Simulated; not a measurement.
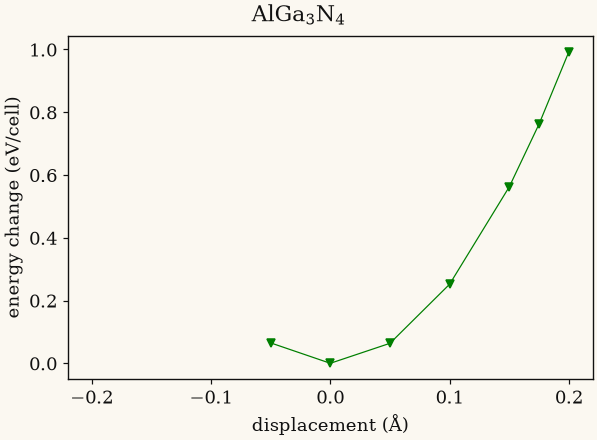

The figure shows the energy change against displacement for AlGa₃N₄, space group Pm (No. 6).

The given structure:
```xyz
8
Lattice="5.1389 0.0000 0.0000 0.0000 3.1634 0.0000 -0.0037 0.0000 5.4770" Properties=species:S:1:pos:R:3 pbc="T T T"
Al    0.0005    1.5817    3.6548
Ga    2.5640    1.5817    1.8351
Ga    2.5625    0.0000    4.5539
Ga    5.1376    0.0000    0.9102
N     0.6124    1.5817    1.8655
N     0.5999    0.0000    4.5236
N     3.1867    0.0000    0.9103
N     3.2440    1.5817    3.6546
```

Method: all atoms of one element of a crystal moved along a line, all else fixed, by plane-wave density functional theory with PAW datasets, free energies less that of the undisturbed cell; scalar-relativistic. Level: r2SCAN, no spin polarisation.

- wave cutoff: 500 eV
- k mesh: 6×8×4
- occupations: Gaussian
- smearing width: 0.05 eV
- k shift: (0, 0, 0) (mesh steps)
- start: relaxed
- moved element: N
- direction: (−0.814, 0, 0.5809) (Cartesian unit vector)

The points at displacement −0.200 Å, −0.150 Å and −0.100 Å are left out of the plot. What values does the calculation give there?

```tsv
displacement (Å)	energy change (eV/cell)
-0.200	1.09
-0.150	0.60
-0.100	0.26
```

Run times: 10 of the runs behind this (r2SCAN single point; inputs of 8 atoms) needed 6.6 to 25 s of wall time each (median 20 s), on 2 threads of AMD EPYC 9R45 (Zen 5) or virtual AMD Turin (Zen 5). Launch command: `dft run input.yaml --threads 2 --pin off --max-ram 5120MiB --backend cpu --events-out ev --progress --plain --runs-dir out`. The hosts were shared, and the program was a development build.
